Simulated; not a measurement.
NaZn24O24 (cell with a defect)

Input

```
crystal:
  lattice:
    - [-3.2793907795, -5.6800714478, 5.2932331742]
    - [6.5587815588, -1.0e-10, 5.2932331742]
    - [-3.2793907794, 5.6800714478, 5.2932331742]
  atoms:
    - { symbol: Zn, position: [0.6668681372, 0.5002014705, 0.3335348039] }
    - { symbol: Zn, position: [0.5002014705, 0.3335348039, 0.6668681372] }
    - { symbol: Zn, position: [0.8335348039, 0.6668681372, 0.0002014705] }
    - { symbol: Zn, position: [0.5002014705, 0.8335348039, 0.1668681372] }
    - { symbol: Zn, position: [0.8335348039, 0.1668681372, 0.5002014705] }
    - { symbol: Zn, position: [0.0002014705, 0.3335348039, 0.1668681372], spin: 0.1 }
    - { symbol: Zn, position: [0.3335348039, 0.6668681372, 0.5002014705] }
    - { symbol: Zn, position: [0.6668681372, 0.0002014705, 0.8335348039] }
    - { symbol: Zn, position: [0.1668681372, 0.5002014705, 0.8335348039] }
    - { symbol: Zn, position: [0.1668681372, 0.0002014705, 0.3335348039], spin: 0.1 }
    - { symbol: Zn, position: [0.0002014705, 0.8335348039, 0.6668681372] }
    - { symbol: Zn, position: [0.3335348039, 0.1668681372, 0.0002014705], spin: 0.1 }
    - { symbol: Zn, position: [0.5002014705, 0.1668681372, 0.3335348039] }
    - { symbol: Zn, position: [0.3335348039, 0.0002014705, 0.6668681372] }
    - { symbol: Zn, position: [0.6668681372, 0.3335348039, 0.0002014705] }
    - { symbol: Zn, position: [0.3335348039, 0.5002014705, 0.1668681372] }
    - { symbol: Zn, position: [0.6668681372, 0.8335348039, 0.5002014705] }
    - { symbol: Zn, position: [0.8335348039, 0.0002014705, 0.1668681372], spin: 0.1 }
    - { symbol: Zn, position: [0.1668681372, 0.3335348039, 0.5002014705] }
    - { symbol: Zn, position: [0.5002014705, 0.6668681372, 0.8335348039] }
    - { symbol: Zn, position: [0.0002014705, 0.1668681372, 0.8335348039], spin: 0.1 }
    - { symbol: Zn, position: [0.0002014705, 0.6668681372, 0.3335348039] }
    - { symbol: Zn, position: [0.8335348039, 0.5002014705, 0.6668681372] }
    - { symbol: Zn, position: [0.1668681372, 0.8335348039, 0.0002014705], spin: 0.1 }
    - { symbol: O, position: [0.7932351961, 0.6265685295, 0.4599018628] }
    - { symbol: O, position: [0.6265685295, 0.4599018628, 0.7932351961] }
    - { symbol: O, position: [0.9599018628, 0.7932351961, 0.1265685295] }
    - { symbol: O, position: [0.6265685295, 0.9599018628, 0.2932351961] }
    - { symbol: O, position: [0.9599018628, 0.2932351961, 0.6265685295] }
    - { symbol: O, position: [0.1265685295, 0.4599018628, 0.2932351961] }
    - { symbol: O, position: [0.4599018628, 0.7932351961, 0.6265685295] }
    - { symbol: O, position: [0.7932351961, 0.1265685295, 0.9599018628] }
    - { symbol: O, position: [0.2932351961, 0.6265685295, 0.9599018628] }
    - { symbol: O, position: [0.2932351961, 0.1265685295, 0.4599018628] }
    - { symbol: O, position: [0.1265685295, 0.9599018628, 0.7932351961] }
    - { symbol: O, position: [0.4599018628, 0.2932351961, 0.1265685295] }
    - { symbol: O, position: [0.6265685295, 0.2932351961, 0.4599018628] }
    - { symbol: O, position: [0.4599018628, 0.1265685295, 0.7932351961] }
    - { symbol: O, position: [0.7932351961, 0.4599018628, 0.1265685295] }
    - { symbol: O, position: [0.4599018628, 0.6265685295, 0.2932351961] }
    - { symbol: O, position: [0.7932351961, 0.9599018628, 0.6265685295] }
    - { symbol: O, position: [0.9599018628, 0.1265685295, 0.2932351961], spin: 0.1 }
    - { symbol: O, position: [0.2932351961, 0.4599018628, 0.6265685295] }
    - { symbol: O, position: [0.6265685295, 0.7932351961, 0.9599018628] }
    - { symbol: O, position: [0.1265685295, 0.2932351961, 0.9599018628], spin: 0.1 }
    - { symbol: O, position: [0.1265685295, 0.7932351961, 0.4599018628] }
    - { symbol: O, position: [0.9599018628, 0.6265685295, 0.7932351961] }
    - { symbol: O, position: [0.2932351961, 0.9599018628, 0.1265685295], spin: 0.1 }
    - { symbol: Na, position: [0.0694444444, 0.0694444444, 0.0694444444], spin: 0.1 }
  host:
    lattice:
      - [3.2793907794, 0.0, 0.0]
      - [-1.6396953897, 2.8400357239, 0.0]
      - [0.0, 0.0, 5.2932331742]
    atoms:
      - { symbol: Zn, position: [0.6666666667, 0.3333333333, 0.5006044116] }
      - { symbol: Zn, position: [0.3333333333, 0.6666666667, 0.0006044116] }
      - { symbol: O, position: [0.6666666667, 0.3333333333, 0.8797055884] }
      - { symbol: O, position: [0.3333333333, 0.6666666667, 0.3797055884] }
basis:
  ecutwfc: 420
  xc_grid: 2
kpoints:
  mp_grid: { grid: [2, 2, 2], shift: [0.5, 0.5, 0.5] }
hamiltonian:
  xc: pbe
scf:
  occupations: { method: gaussian, width: 0.01 }
output:
  forces: true
  stress: false
  eigenvalues: true
  populations: true
  charged_corrections:
    defect_position: [0.06944444, 0.06944444, 0.06944444]
    epsilon: [[10.5528, 0.0, 0.0], [0.0, 10.5528, 0.0], [0.0, 0.0, 11.5878]]
  write_density: true
  write_potential: true
  elf: true
  volumetric_format: npy
magnetization:
  spin_polarized: true
relax:
  adjacent_minimum: "off"
  f_tol: 0.025
  max_steps: 45
```

Run with:

```sh
dft run input.yaml --threads 4 --pin off --max-ram 10240MiB --backend cpu --events-out ev --progress --plain --runs-dir out
```

The fields are those of the run's last geometry, not of the input's.

Spin-polarised.

Level of theory: DFT PBE, scalar-relativistic, plane waves, PAW.

The density is the valence pseudo-density of a PAW calculation; it isn't the true density close to the nuclei.

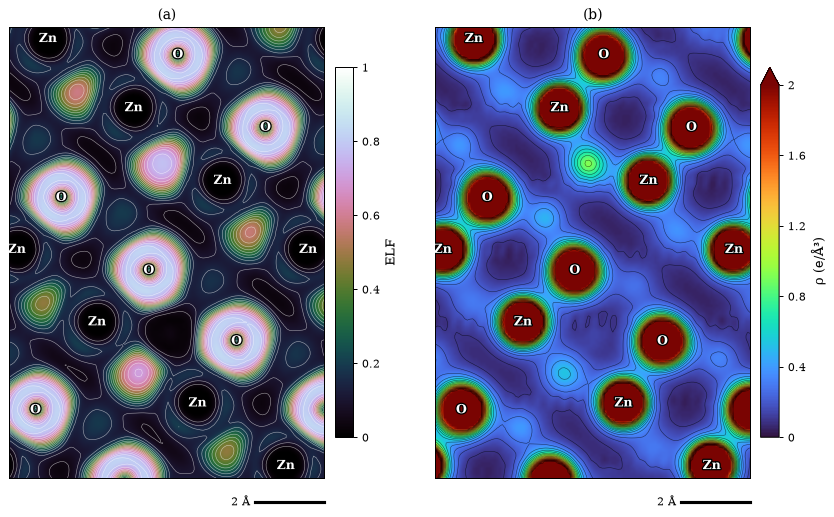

Figure 1. (a) electron localisation function; (b) valence charge density (pseudo) on the (11̄0) plane of the calculation cell.

What do the fields say about this system?

Atoms in the plane: Zn and O. Atoms just off the plane (Zn, 0.9 Å away and O, 0.7 Å away) can leave unmarked features too. Zn–O (1.99 Å): ρ is about 0.58 e/Å³ halfway; the ELF peaks at about 0.85 in the valence shell of O, 0.6 Å from its nucleus, and is about 0.25 at the midpoint: no shared electron pair shows on this line. Zn–O (2.01 Å): ρ at the midpoint is about 0.56 e/Å³; the ELF peaks at about 0.85 in the valence shell of O, 0.6 Å from its nucleus, and is about 0.25 at the midpoint: no shared electron pair shows on this line. Zn–O (2.13 Å): the density is about 0.44 e/Å³ at the midpoint; the ELF peaks at about 0.85 in the valence shell of O, 0.6 Å from its nucleus, and is about 0.20 at the midpoint: no localised pair shows between them. Between the atoms the lowest density in this plane is 0.03 e/Å³.

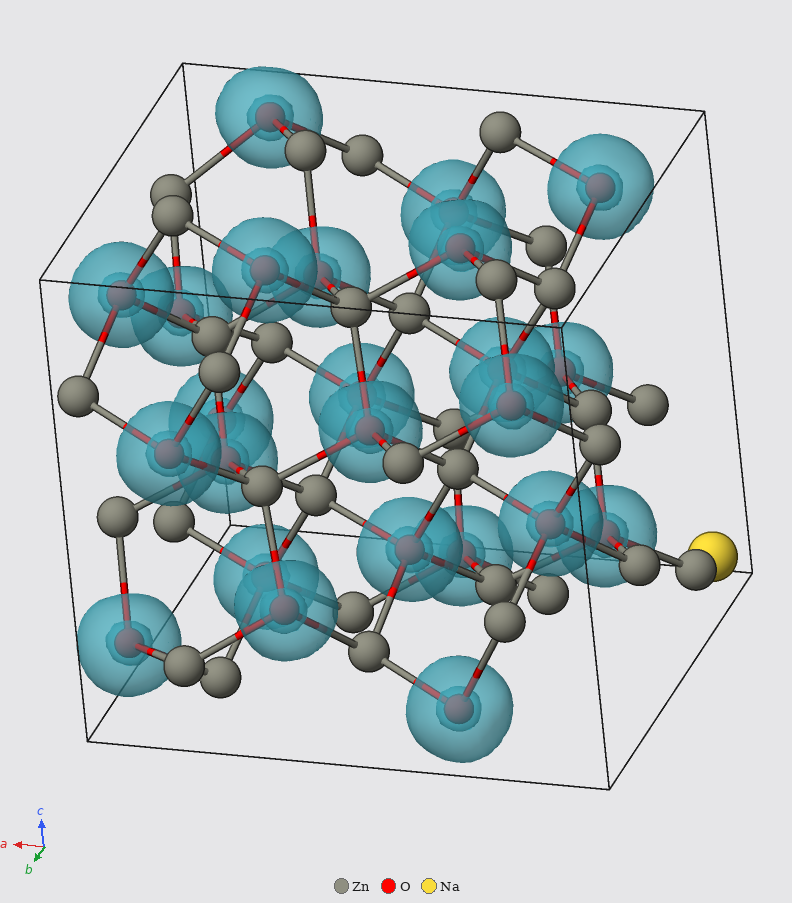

Figure 2. Isosurface of the ELF at 0.7 (cyan), seen at an oblique angle. Core shells and regions of very low density are left out. Sticks mark near contacts.

Describe the localisation domains.

The surface consists of 24 regions wrapped around O (the valence shell of each), counted in one cell of 49 atoms. Any copies at cell faces, edges or corners count once. Profiles from the grid: Zn–O (1.90 Å): the ELF peaks at about 0.80 in the valence shell of O, 0.6 Å from its nucleus, and is about 0.30 at the midpoint: no shared electron pair shows on this line. Na–O (2.17 Å): the ELF peaks at about 0.80 in the valence shell of O, 0.6 Å from its nucleus, and is about 0.10 at the midpoint (no shared electron pair shows on this line).

Does the calculation give a band gap?

It has no gap at the Fermi level in this calculation.

Run time: a run of the PBE relaxation behind this (49 atoms in its input) took 4.8 min of wall time on 4 threads of Arm Neoverse V1, with a peak memory of 3.2 GiB. The machine was shared, so the time is rough. The program was a development build.
